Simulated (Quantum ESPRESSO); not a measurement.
**Energy of Ni along an even scaling of the cell**

System: Ni (2 atoms in the cell).
Method: Kohn-Sham DFT of a periodic cell, LDA, GBRV 1.5 LDA, spin-polarised (Quantum ESPRESSO 7.5).

The 7 runs differ only in the geometry, by an even scaling of the cell at fixed fractional positions. The structure derives from a Materials Project entry.

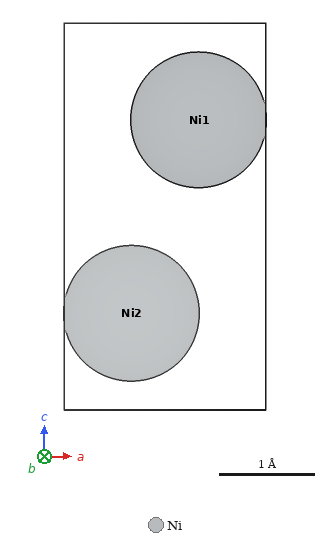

Figure 1. The structure of run 4 (spheres-only view of the cell of the calculation, along the b axis; atoms are numbered from 1 in the order of the input). An atom can appear more than once, as a periodic image.

**Input of run 4**
```
&CONTROL
  calculation = 'scf'
  prefix = 'pwscf'
  outdir = './tmp'
  pseudo_dir = './pseudo'
  tstress = .true.
  disk_io = 'nowf'
/
&SYSTEM
  ibrav = 0
  nat = 2
  ntyp = 1
  ecutwfc = 45
  ecutrho = 360
  nbnd = 29
  occupations = 'smearing'
  smearing = 'fd'
  degauss = 0.00367493
  nspin = 2
  starting_magnetization(1) = 0.0556
/
&ELECTRONS
  conv_thr = 4d-10
  electron_maxstep = 120
  mixing_beta = 0.3
/
ATOMIC_SPECIES
Ni    58.6934 ni_lda_v1.4.uspp.F.UPF
CELL_PARAMETERS angstrom
   2.4480228978    0.0000000000    0.0000000000
  -1.2240114489    2.1200500186    0.0000000000
   0.0000000000    0.0000000000    4.0728075700
ATOMIC_POSITIONS crystal
Ni     0.6666666667    0.3333333333    0.7500000000
Ni     0.3333333333    0.6666666667    0.2500000000
K_POINTS automatic
12 12 7 0 0 0
```

Command:
```bash
OMP_NUM_THREADS=1 mpirun -n 2 pw.x -nk 2 -in pw.in > pw.out
```

Lattice vectors (Å) and fractional positions of run 4:
```
   2.448023    0.000000    0.000000
  -1.224011    2.120050    0.000000
   0.000000    0.000000    4.072808
Ni  0.666667  0.333333  0.750000
Ni  0.333333  0.666667  0.250000
```

Run 2 differs from it as follows:
```diff
-   2.4480228978    0.0000000000    0.0000000000
-  -1.2240114489    2.1200500186    0.0000000000
-   0.0000000000    0.0000000000    4.0728075700
+   2.4149374515    0.0000000000    0.0000000000
+  -1.2074687258    2.0913971816    0.0000000000
+   0.0000000000    0.0000000000    4.0177628822
```

**Results, with one run withheld**

```tsv
run	volume per atom (Å³)	free energy per atom, from the lowest run given (meV)	pressure (GPa)
1	9.935	0.00	3.40
2	10.146	?	?
3	10.357	3.76	−6.66
4	10.569	14.87	−10.87
5	10.780	31.24	−14.59
6	10.992	52.21	−17.88
7	11.203	77.30	−20.79
```

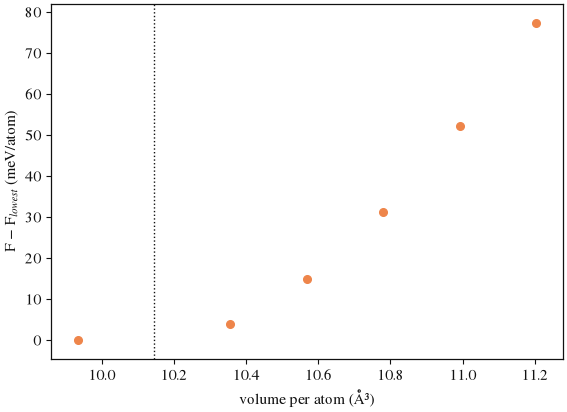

Figure 2. Free energy per atom of the runs given; the dotted line marks run 2.

Fit the runs given and predict run 2.

A cubic polynomial in V^(−2/3) (the Birch–Murnaghan form), fitted to the 6 runs given, misses them by at most 0.04 meV per atom. With x = V^(−2/3) − 0.20690 Å⁻², it reads F = 18.79 − 5543.5 x + 3.6949e+05 x² + 6.4694e+05 x³ (meV per atom). At run 2 it gives −1.44 meV per atom, and the run itself gives −1.48. The slope of the fit gives a pressure −dF/dV of −1.53 GPa there, and the run prints −1.87 GPa. The two needn't agree exactly: the fit is approximate, and the printed stress is taken on a finite basis. The fit has its minimum at 10.083 Å³ per atom, where V d²F/dV² gives 249 GPa. Cell shape and fractional positions are held, so this is the stiffness under even scaling; the relaxed bulk modulus wasn't computed.

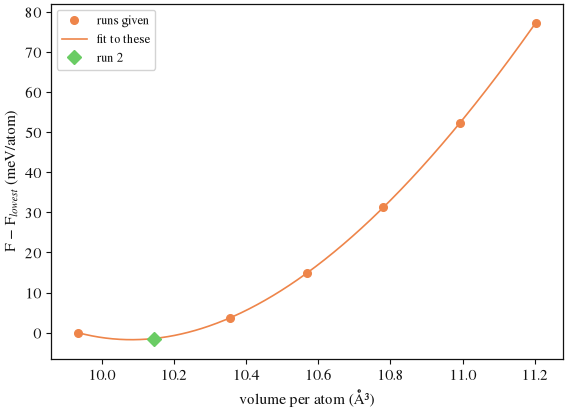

Figure 3. The fit and the withheld run.

**Some lines of the output (run 2)**
```
[...]
     total energy              =    -686.02545120 Ry
     total energy              =    -686.37847700 Ry
     total energy              =    -686.39500283 Ry
     total energy              =    -686.39700015 Ry
     total energy              =    -686.39702460 Ry
     total energy              =    -686.39702864 Ry
     total energy              =    -686.39702854 Ry
     total energy              =    -686.39702860 Ry
     total energy              =    -686.39702861 Ry
     the Fermi energy is    19.0808 ev
!    total energy              =    -686.39702861 Ry
     The total energy is F=E-TS. E is the sum of the following terms:
     Computing stress (Cartesian axis) and pressure
          total   stress  (Ry/bohr**3)                   (kbar)     P=      -18.71
```

Cost: 7 timed runs behind this (LDA single point; inputs of 2 atoms) needed 24 to 41 s of wall time each (median 27 s), on 2 MPI ranks of Intel Xeon Platinum 8259CL (Skylake/Cascade Lake). The hosts were shared with other jobs.
